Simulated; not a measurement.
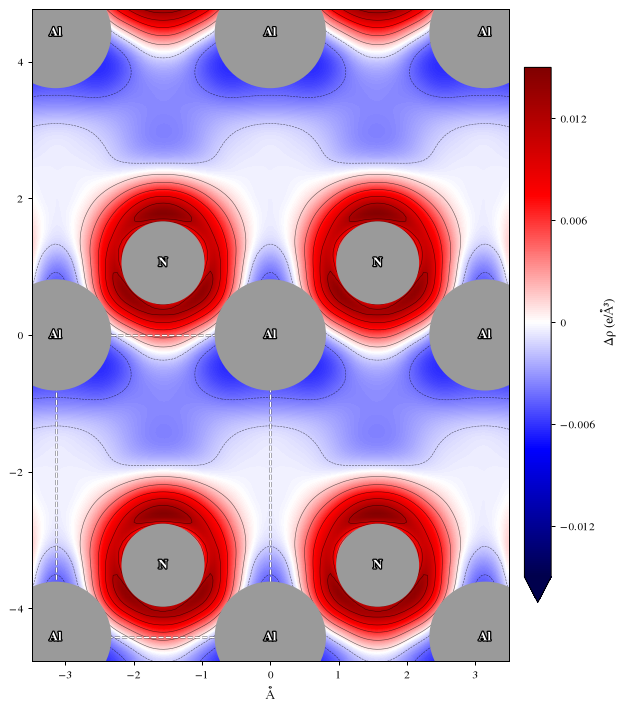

AlGaN₂: difference of two self-consistent densities at the same geometry, ρ(HSE06) − ρ(PBE), on the (100) plane of the conventional cell. Grey discs cover the cores, where the PAW densities can't be compared. Cores are masked to 0.8 Å (Al), 0.8 Å (Ga) and 0.6 Å (N).

Space group P-4m2. The cell comes from a database of computed structures, not from a measurement.

Both runs: unnamed code, scalar-relativistic, plane waves and PAW, same cutoff, k-points and PAW files (made with PBE).

**What differs between the two levels of theory?**

Against PBE, and outside the masked cores, the largest gain lies at the edge of the masked core of N, and the largest loss lies at the edge of the masked core of Ga.
- Bader charges are Al +2.43, Ga +1.54 and N −1.99 e with PBE and Al +2.47, Ga +1.64 and N −2.06 e with HSE06.
- At this volume the pressure is 5 GPa with PBE and roughly −1 GPa with HSE06.
- The gap on the mesh is 2.84 eV with PBE and 4.15 eV with HSE06.

Of two timed runs behind this (inputs of 4 atoms), the shorter took 28 s of wall time and the longer 3.3 min, on 2 threads of Arm Neoverse V1. The hosts were shared with other jobs. The program was a development build.
